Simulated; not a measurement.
System: NiCl2, space group R-3m (No. 166), 3 atoms in the primitive cell; a = 3.543 Å, c = 17.335 Å (hexagonal axes). A Hubbard U on Ni d is varied; the state is ferromagnetic throughout. PBE, built-in PAW set, collinear spin, no spin-orbit coupling, 11×11×11 k mesh, 420 eV cutoff.

Question: How will the gap change from U = 0 to 8 eV?

Answer: The gap goes from 1.14 eV at U = 0 eV to 3.48 eV at U = 8 eV. It grows by about 0.29 eV for each eV of U. The largest site moment rises from 1.51 to 1.78 μB.

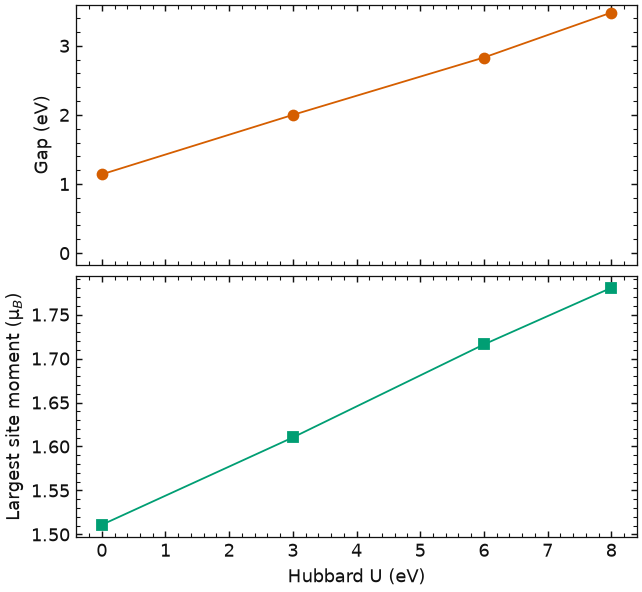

Band gap on the k mesh and largest site moment against U.

| U (eV) | gap (eV) | moment (μB) |
| --- | --- | --- |
| 0 | 1.14 | 1.51 |
| 3 | 2.00 | 1.61 |
| 6 | 2.83 | 1.72 |
| 8 | 3.48 | 1.78 |

The magnetic state is the one that this start led to; another may lie lower. LDA, GGA and most meta-GGA functionals understate gaps. The size of a U depends on the program's projectors, so values don't carry over to other programs.

Run times: 4 timed runs behind this (inputs of 3 atoms) needed 9.4 to 58 s of wall time each, on 2 threads of Intel Xeon Gold 6455B (Sapphire Rapids). The hosts were shared, and the program was a development build.
